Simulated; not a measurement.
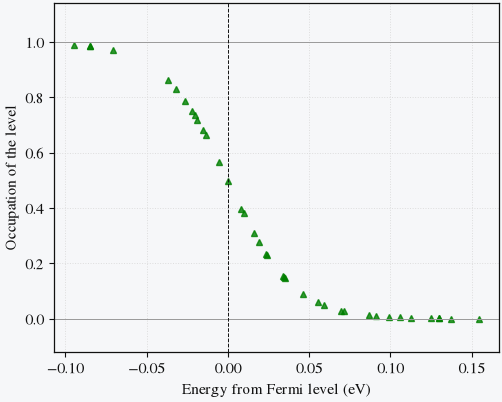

Occupations of the one-electron levels of the k mesh against their energy, from a run on MnSe, space group F-43m (No. 216), 2 atoms in the cell, with the program.

> Which smearing scheme was used (Fermi-Dirac, Gaussian, Methfessel-Paxton or cold), and about what width?

Fermi-Dirac smearing with a width of 0.02 eV. The occupations stay between 0 and 1 and have long exponential tails; the slope at the Fermi level is 1/(4 × width).

The run behind this (2 atoms in its input) took 49 s (wall time) on one thread of Arm Neoverse V1. The host was shared, so the time is rough. The program was a development build.
